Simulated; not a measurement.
## Geometry relaxation of SnO (part 1 of 2)

- system: SnO (slab, 8 atoms in the cell)
- method: DFT PBE+D3(BJ), scalar-relativistic, plane waves, PAW, PAW set soft_1, no spin polarisation

The structure derives from a Materials Project entry. The input holds or restrains some coordinates. Figures and captions count atoms from 1; the log counts them from 0 in places.

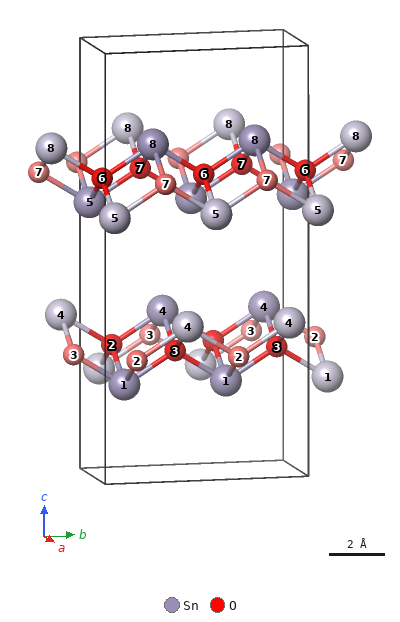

*The starting structure (ball-and-stick view of the 1 × 2 repeat of the cell, with the vacuum cut short, seen slightly off an axis; neighbours outside the cell are drawn fainter; atoms are numbered from 1 in the order of the input). An atom can appear more than once, as a periodic image.*

Near neighbours in the periodic cell (some may lie outside the picture): Sn has 4 O at 2.25 Å; O has 4 Sn at 2.25 Å.

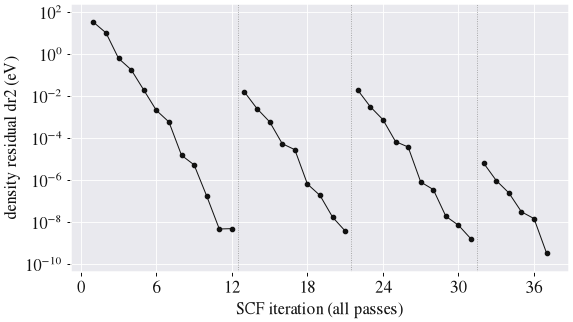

*Convergence of the self-consistent field: density residual dr2 against the SCF iteration. The dotted lines part the SCF passes of the relaxation: geometry steps, rejected trials and re-solves on a re-selected basis.*

The passes take 12, 9, 10 and 6 iterations.

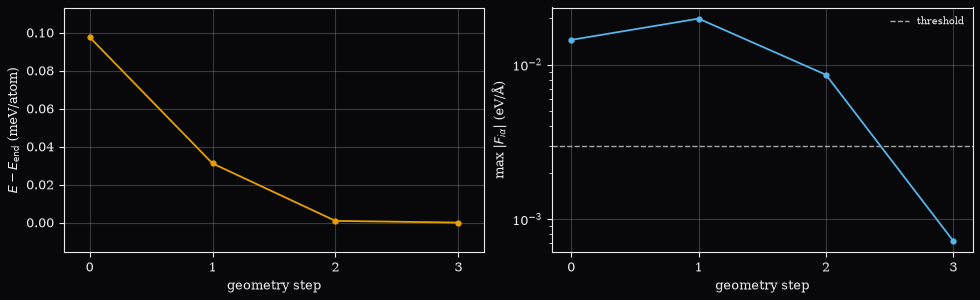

*Progress of the restrained relaxation, step by step (the first geometry is step 0 here and step 1 in the log).*

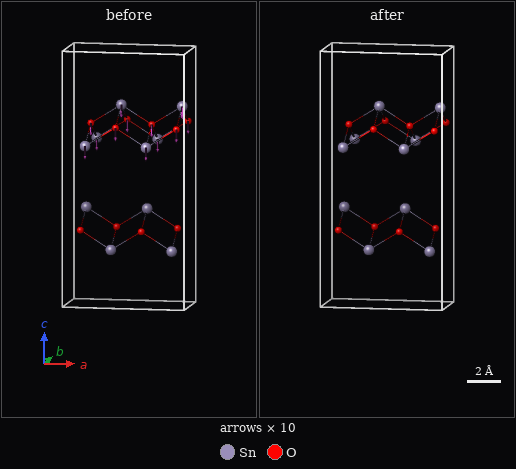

*Before (left) and after (right) the restrained relaxation, at one scale (ball-and-stick view of the 2 × 1 repeat of the cell, with the vacuum cut short, seen slightly off an axis). The pink arrows give the displacements, magnified 10 times.*

Over 3 geometry steps the energy falls by 0.1 meV per atom. The largest force component left free by the constraints goes from 0.014 to 0.00072 eV/Å. The largest moves, 0.089 Å, are those of Sn5, O6, O7 and Sn8. By element the largest moves are Sn 0.089 Å, O 0.089 Å. The lattice vectors keep their values. (Atoms are counted from 1 in the order of the input.)

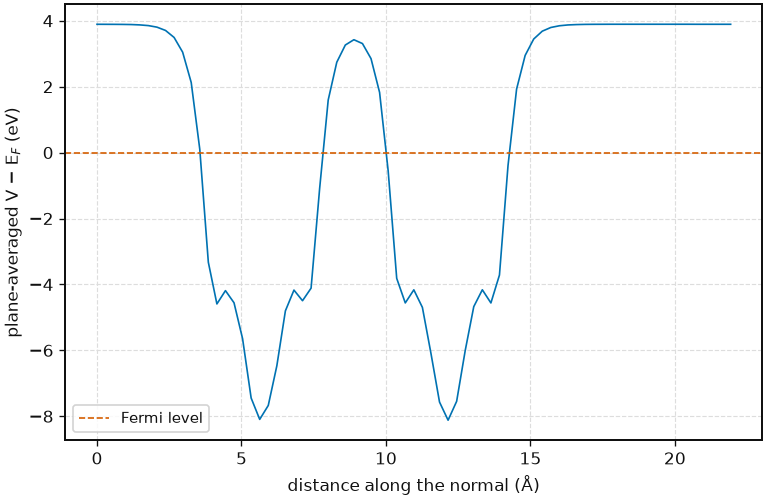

*Plane average of the electrostatic potential energy of an electron across the cell, from the Fermi level.*

The vacuum level lies 3.89 eV above the Fermi level.

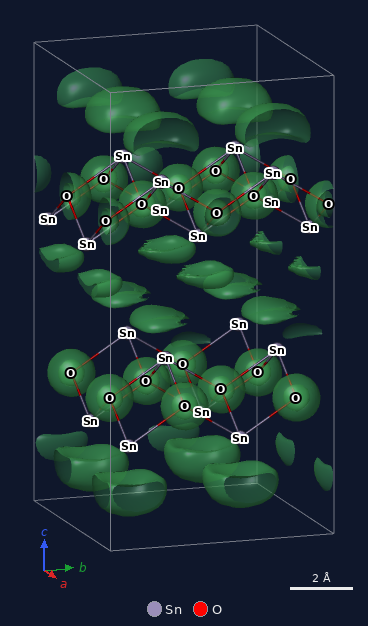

*Isosurface of the ELF at 0.75 (green), seen slightly off an axis. Core shells and regions of very low density are left out. Sticks mark near contacts.*

Profiles from the grid: Sn–O (2.25 Å): the ELF is about 0.20 at the midpoint. The plotted fields are those of the smooth pseudo-waves, so they aren't physical inside the PAW spheres.

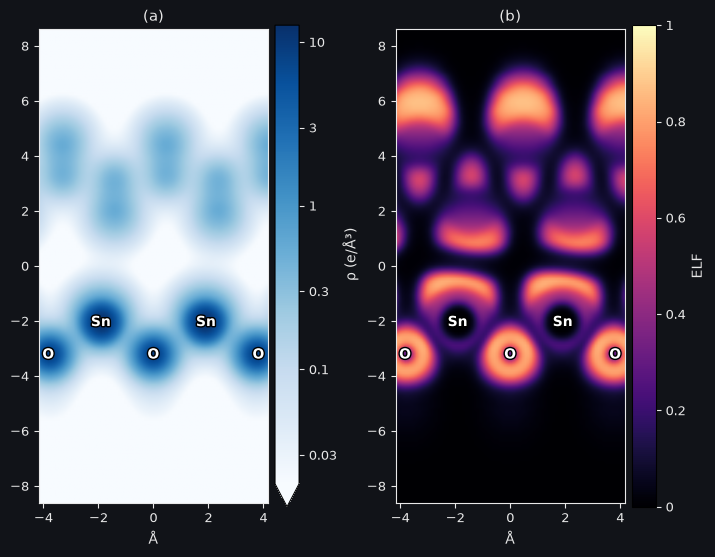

*(a) valence pseudo-density; (b) ELF on the (010) plane of the calculation cell, a cut from vacuum to vacuum.*

The section cuts through O and Sn sites. Sn–O (2.25 Å): ρ at the midpoint is about 0.44 e/Å³; the ELF is about 0.20 at the midpoint. The density dies away to nearly zero in the vacuum.

The input and output of the run follow.

Input:
```yaml
crystal:
  lattice:
    - [3.8201634548, 0.0, 0.0]
    - [0.0, 3.8201634548, 0.0]
    - [0.0, 0.0, 22.22608119]
  atoms:
    - { symbol: Sn, position: [0.75, 0.25, 0.2024648413] }
    - { symbol: O, position: [0.25, 0.25, 0.255588117] }
    - { symbol: O, position: [0.75, 0.75, 0.2555912048] }
    - { symbol: Sn, position: [0.25, 0.75, 0.3087028646] }
    - { symbol: Sn, position: [0.375, 1.0, 0.4973310004] }
    - { symbol: O, position: [-0.125, 1.0, 0.5504441305] }
    - { symbol: O, position: [0.375, 1.5, 0.5504472125] }
    - { symbol: Sn, position: [-0.125, 1.5, 0.6035707854] }
basis:
  ecutwfc: 420
kpoints:
  mp_grid: { grid: [7, 7, 1] }
hamiltonian:
  xc: pbe
  pseudopotentials: { kind: paw, paw: { folder: soft_1 } }
  dispersion: d3bj
scf:
  occupations: { method: gaussian, width: 0.05 }
output:
  forces: true
  eigenvalues: true
  write_density: true
  write_potential: true
  elf: true
  volumetric_format: npy
relax:
  adjacent_minimum: "off"
  f_tol: 0.003
  max_steps: 20
  constraints: [{ site: 0 }, { sites: [1, 2, 3, 4, 5, 6, 7], fix: xy }]
efield:
  axis: 3
  dipole_correction: true
  ramp_width: 0.04
```

Run as:
```bash
dft run input.yaml --threads 2 --pin off --max-ram 6144MiB --backend cpu --events-out ev --progress --plain --runs-dir out
```

Log:
```
Engine: dft, x86_64-unknown-linux-gnu
Pseudopotentials: kind: paw
Pseudopotential: Sn, paw, valence charge 14, recommended cutoff 420 eV (normal), [file]
Pseudopotential: O, paw, valence charge 6, recommended cutoff 420 eV (normal), [file]
Functional definition: PBE
  parameter kappa = 0.804
  parameter beta = 0.06672455060314922
  exchange = pbe_x(kappa = kappa, mu = beta*pi^2/3)
  correlation = pbe_c(beta = beta)
Crystal: 8 atoms, lattice volume = 324.360 Å³
Basis set: ecut = 420 eV, 6355 PW (Γ), exchange–correlation on 54×54×300 points (8 copies of the dense FFT grid, shifted against one another)
Bands: 48, of which v1, the nominal top of the filled ones, is band 40 counted from 1 (39 counted from 0)
Symmetry: 1 space group operations
k-points: 25 of 49 (time reversal used)
Non-local potential: Sn, projectors of the file, l = 0: 2, l = 1: 2, l = 2: 2, l = 3: 1
Non-local potential: O, projectors of the file, l = 0: 2, l = 1: 2, l = 2: 1
PAW form: soft (Blöchl's): semilocal exchange-correlation on the pseudo side does not see the compensation charge
PAW one-centre angular grid: Sn, 590 points (default); XC on 64 Gauss nodes
PAW one-centre angular grid: O, 110 points (default); XC on 64 Gauss nodes
Initial density: superposition of atomic densities (neutral atoms: chi_scale 0, normalization atom)
Initial wavefunctions: pseudopotential atomic-orbital guess
Functional: x = pbe(κ = 0.804, μ = 0.2195149727645171), c = pbe(β = 0.06672455060314922)
SCF iter   1: F=—  HF=-26376.216666 eV  |F-HF|=—  |Δ(HF+E_count)|=         —  Δρ=9.26e-2  dr2=3.30e1  ethr=3.10e-3  p=-0.000 e·Å  D=-8.06e-8 V/Å  ΔV_dip=0.00 eV  dr2_dipole=4.62e-10  V_vac-E_F(+/−)=5.73/5.73 eV  ⟨swp⟩=7.1  Hψ=4681  notcnv=0
efield: sawtooth ramp at fractional position 0.8830 (placed from the atoms, in the widest stretch of the axis that holds none; the zero of the levels goes with the place), width 0.0400; the density the first Hamiltonian is built on has a dipole p = -0.000 e·Å; the dipole correction subtracts the counter field D = -8.06e-8 V/Å, which shifts the + side's vacuum level by +0.00 eV against the − side's; the planar-averaged density in the ramp window peaks in size at 2.6e-6 e/Å³
preconditioner: auto → Resta (q_TF=auto, 2.161 Å⁻¹)  ε∞=2.0  [insulator: Δε(μ)=3.299 eV  Ē_g=18.178 eV  σ=0.050 eV  W_gap=1.00  n_scr=50 (ndim 8)  ℏωp=18.4 eV  f_vac=0.456  D(μ)=0.00/eV (n_scr^D=0)  ε∞_Penn≈2.0  vacuum switching on, ρ_ref=2.4e-2 e/Å³]
SCF iter   2: F=—  HF=-26370.111661 eV  |F-HF|=—  |Δ(HF+E_count)|=    6.11e0  Δρ=6.52e-2  dr2=1.02e1  ethr=3.10e-3  p=0.000 e·Å  D=1.94e-6 V/Å  ΔV_dip=-0.00 eV  dr2_dipole=1.03e-13  V_vac-E_F(+/−)=3.15/3.15 eV  ⟨swp⟩=5.0  Hψ=3304  notcnv=0  defer=79
SCF iter   3: F=—  HF=-26368.187601 eV  |F-HF|=—  |Δ(HF+E_count)|=    1.92e0  Δρ=1.42e-2  dr2=6.17e-1  ethr=3.10e-3  p=0.000 e·Å  D=1.98e-6 V/Å  ΔV_dip=-0.00 eV  dr2_dipole=1.53e-8  V_vac-E_F(+/−)=4.18/4.18 eV  ⟨swp⟩=3.0  Hψ=2134  notcnv=0  defer=82
SCF iter   4: F=—  HF=-26368.134151 eV  |F-HF|=—  |Δ(HF+E_count)|=   5.35e-2  Δρ=5.70e-3  dr2=1.79e-1  ethr=7.71e-4  p=0.000 e·Å  D=1.39e-4 V/Å  ΔV_dip=-0.00 eV  dr2_dipole=3.66e-7  V_vac-E_F(+/−)=3.56/3.56 eV  ⟨swp⟩=3.0  Hψ=1821  notcnv=0  defer=80
SCF iter   5: F=—  HF=-26368.103018 eV  |F-HF|=—  |Δ(HF+E_count)|=   3.11e-2  Δρ=1.91e-3  dr2=1.94e-2  ethr=2.24e-4  p=-0.000 e·Å  D=-5.03e-5 V/Å  ΔV_dip=0.00 eV  dr2_dipole=6.28e-8  V_vac-E_F(+/−)=3.85/3.84 eV  ⟨swp⟩=2.8  Hψ=1594  notcnv=0  defer=80
SCF iter   6: F=—  HF=-26368.099576 eV  |F-HF|=—  |Δ(HF+E_count)|=   3.44e-3  Δρ=3.78e-4  dr2=2.08e-3  ethr=2.42e-5  p=0.000 e·Å  D=6.87e-5 V/Å  ΔV_dip=-0.00 eV  dr2_dipole=1.33e-7  V_vac-E_F(+/−)=3.83/3.84 eV  ⟨swp⟩=2.4  Hψ=1628  notcnv=0  defer=80
SCF iter   7: F=—  HF=-26368.099483 eV  |F-HF|=—  |Δ(HF+E_count)|=   9.27e-5  Δρ=3.36e-4  dr2=5.83e-4  ethr=2.61e-6  p=-0.000 e·Å  D=-2.62e-5 V/Å  ΔV_dip=0.00 eV  dr2_dipole=8.76e-9  V_vac-E_F(+/−)=3.90/3.90 eV  ⟨swp⟩=3.0  Hψ=2328  notcnv=0  defer=80
SCF iter   8: F=—  HF=-26368.099364 eV  |F-HF|=—  |Δ(HF+E_count)|=   1.19e-4  Δρ=5.91e-5  dr2=1.51e-5  ethr=7.29e-7  p=0.000 e·Å  D=1.94e-5 V/Å  ΔV_dip=-0.00 eV  dr2_dipole=1.59e-8  V_vac-E_F(+/−)=3.88/3.88 eV  ⟨swp⟩=2.0  Hψ=1525  notcnv=0  defer=80
SCF iter   9: F=—  HF=-26368.099220 eV  |F-HF|=—  |Δ(HF+E_count)|=   1.44e-4  Δρ=3.86e-5  dr2=5.27e-6  ethr=1.89e-8  p=-0.000 e·Å  D=-3.85e-5 V/Å  ΔV_dip=0.00 eV  dr2_dipole=2.85e-8  V_vac-E_F(+/−)=3.89/3.88 eV  ⟨swp⟩=2.0  Hψ=1684  notcnv=0  defer=80
iter 10 did not close the SCF: its close was put off until two iterations running show no level that it waits for move by more than its bar (scf_convergence_deferred on its scf_iter line)
SCF iter  10: F=-26368.099219 eV  HF=-26368.099219 eV  |F-HF|=9.61e-8  |Δ(HF+E_count)|=   9.46e-7  Δρ=7.37e-6  dr2=1.73e-7  ethr=2.81e-10  p=-0.000 e·Å  D=-6.14e-6 V/Å  ΔV_dip=0.00 eV  dr2_dipole=5.80e-13  V_vac-E_F(+/−)=3.89/3.89 eV  ⟨swp⟩=21.0  Hψ=12628  notcnv=0
iter 11 did not close the SCF: its close was put off until two iterations running show no level that it waits for move by more than its bar (scf_convergence_deferred on its scf_iter line)
SCF iter  11: F=-26368.099219 eV  HF=-26368.099219 eV  |F-HF|=6.51e-10  |Δ(HF+E_count)|=  4.51e-10  Δρ=1.51e-6  dr2=4.67e-9  ethr=2.17e-10  p=-0.000 e·Å  D=-2.19e-6 V/Å  ΔV_dip=0.00 eV  dr2_dipole=3.65e-10  V_vac-E_F(+/−)=3.89/3.89 eV  ⟨swp⟩=8.9  Hψ=8941  notcnv=0
SCF iter  12: F=-26368.099219 eV  HF=-26368.099219 eV  |F-HF|=4.55e-9  |Δ(HF+E_count)|=   3.37e-9  Δρ=1.14e-6  dr2=4.86e-9  ethr=5.84e-12  p=-0.000 e·Å  D=-1.14e-5 V/Å  ΔV_dip=0.00 eV  dr2_dipole=7.31e-10  V_vac-E_F(+/−)=3.89/3.89 eV  ⟨swp⟩=6.9  Hψ=8177  notcnv=0
SCF 1 converged in 12 iterations: F = -26368.099219 eV  dr2 = 4.86e-9
  greatest PAW one-centre occupation: 0.993 electrons in one spin orbital (limit 2), on the Sn atom at site 3 (counted from 0), in its partial waves of l = 2
relax step   1: F+E_penalty+E_count = -26368.09921865 eV  Δ(F+E_penalty+E_count) = +0.000e0 eV  max|allowed force component| = 1.449e-2 eV/Å  Δτ_max = 0.0000 Å  (12 SCF iters, dr2 threshold 2.25e-7 eV, accepted)
Initial density: handed on by an earlier stage of this run
Initial wavefunctions: those handed on with the density
iter 1 solved again at ethr=1.84e-5 eV; its pass at ethr=3.10e-3 eV (dr2=1.47e-2 eV) is discarded
SCF iter   1: F=—  HF=-26368.104302 eV  |F-HF|=—  |Δ(HF+E_count)|=         —  Δρ=2.04e-3  dr2=1.55e-2  ethr=1.84e-5  p=-0.000 e·Å  D=-1.14e-5 V/Å  ΔV_dip=0.00 eV  dr2_dipole=5.73e-5  V_vac-E_F(+/−)=3.90/3.90 eV  ⟨swp⟩=2.0  Hψ=3757  notcnv=0  defer=85
efield: sawtooth ramp at fractional position 0.8830 (handed on by an earlier solve), width 0.0400; the density the first Hamiltonian is built on has a dipole p = -0.000 e·Å; the dipole correction subtracts the counter field D = -1.14e-5 V/Å, which shifts the + side's vacuum level by +0.00 eV against the − side's; the planar-averaged density in the ramp window peaks in size at 4.5e-6 e/Å³
preconditioner: auto → Resta (q_TF=auto, 2.161 Å⁻¹)  ε∞=2.1  [insulator: Δε(μ)=2.440 eV  Ē_g=17.626 eV  σ=0.050 eV  W_gap=1.00  n_scr=50 (ndim 8)  ℏωp=18.4 eV  f_vac=0.494  D(μ)=0.00/eV (n_scr^D=0)  ε∞_Penn≈2.1  vacuum switching on, ρ_ref=2.3e-2 e/Å³]
SCF iter   2: F=—  HF=-26368.100182 eV  |F-HF|=—  |Δ(HF+E_count)|=   4.12e-3  Δρ=9.28e-4  dr2=2.50e-3  ethr=1.84e-5  p=0.003 e·Å  D=1.48e-3 V/Å  ΔV_dip=-0.03 eV  dr2_dipole=3.22e-5  V_vac-E_F(+/−)=3.86/3.89 eV  ⟨swp⟩=2.0  Hψ=1547  notcnv=0  defer=85
SCF iter   3: F=—  HF=-26368.099972 eV  |F-HF|=—  |Δ(HF+E_count)|=   2.10e-4  Δρ=4.03e-4  dr2=5.92e-4  ethr=3.12e-6  p=-0.004 e·Å  D=-2.20e-3 V/Å  ΔV_dip=0.05 eV  dr2_dipole=7.71e-5  V_vac-E_F(+/−)=3.94/3.89 eV  ⟨swp⟩=2.0  Hψ=1590  notcnv=0  defer=85
SCF iter   4: F=—  HF=-26368.099920 eV  |F-HF|=—  |Δ(HF+E_count)|=   5.23e-5  Δρ=1.49e-4  dr2=5.39e-5  ethr=7.40e-7  p=-0.000 e·Å  D=-3.36e-5 V/Å  ΔV_dip=0.00 eV  dr2_dipole=1.23e-6  V_vac-E_F(+/−)=3.89/3.89 eV  ⟨swp⟩=2.0  Hψ=1487  notcnv=0  defer=85
SCF iter   5: F=—  HF=-26368.099962 eV  |F-HF|=—  |Δ(HF+E_count)|=   4.21e-5  Δρ=8.45e-5  dr2=2.79e-5  ethr=6.74e-8  p=-0.000 e·Å  D=-5.49e-5 V/Å  ΔV_dip=0.00 eV  dr2_dipole=6.29e-7  V_vac-E_F(+/−)=3.89/3.89 eV  ⟨swp⟩=2.4  Hψ=1627  notcnv=0  defer=85
SCF iter   6: F=—  HF=-26368.099957 eV  |F-HF|=—  |Δ(HF+E_count)|=   5.12e-6  Δρ=1.34e-5  dr2=6.45e-7  ethr=3.48e-8  p=-0.000 e·Å  D=-2.22e-4 V/Å  ΔV_dip=0.00 eV  dr2_dipole=1.31e-8  V_vac-E_F(+/−)=3.89/3.89 eV  ⟨swp⟩=2.0  Hψ=1595  notcnv=0  defer=85
SCF iter   7: F=—  HF=-26368.099751 eV  |F-HF|=—  |Δ(HF+E_count)|=   2.05e-4  Δρ=5.63e-6  dr2=1.85e-7  ethr=8.07e-10  p=-0.000 e·Å  D=-1.43e-4 V/Å  ΔV_dip=0.00 eV  dr2_dipole=5.19e-8  V_vac-E_F(+/−)=3.89/3.89 eV  ⟨swp⟩=3.1  Hψ=2272  notcnv=0  defer=85
SCF iter   8: F=—  HF=-26368.099751 eV  |F-HF|=—  |Δ(HF+E_count)|=   8.64e-9  Δρ=2.23e-6  dr2=1.71e-8  ethr=2.32e-10  p=-0.000 e·Å  D=-1.93e-4 V/Å  ΔV_dip=0.00 eV  dr2_dipole=8.82e-10  V_vac-E_F(+/−)=3.89/3.89 eV  ⟨swp⟩=2.4  Hψ=1753  notcnv=0  defer=85
SCF iter   9: F=-26368.099751 eV  HF=-26368.099751 eV  |F-HF|=1.05e-9  |Δ(HF+E_count)|=   3.27e-9  Δρ=1.05e-6  dr2=3.74e-9  ethr=1.64e-11  p=-0.000 e·Å  D=-1.87e-4 V/Å  ΔV_dip=0.00 eV  dr2_dipole=6.59e-12  V_vac-E_F(+/−)=3.89/3.89 eV  ⟨swp⟩=18.6  Hψ=9863  notcnv=0
SCF 2 converged in 9 iterations: F = -26368.099751 eV  dr2 = 3.74e-9
  greatest PAW one-centre occupation: 0.993 electrons in one spin orbital (limit 2), on the Sn atom at site 4 (counted from 0), in its partial waves of l = 2
relax step   2: F+E_penalty+E_count = -26368.09975146 eV  Δ(F+E_penalty+E_count) = -5.328e-4 eV  max|allowed force component| = 1.991e-2 eV/Å  Δτ_max = 0.0430 Å  (9 SCF iters, accepted)
```

Run time: a run of the PBE+D3(BJ) relaxation behind this (8 atoms in its input) took 87 s (wall time) on 2 threads of Intel Xeon Platinum 8488C (Sapphire Rapids), with a peak memory of 0.71 GiB. The host was shared, so the time is rough. The program was a development build.
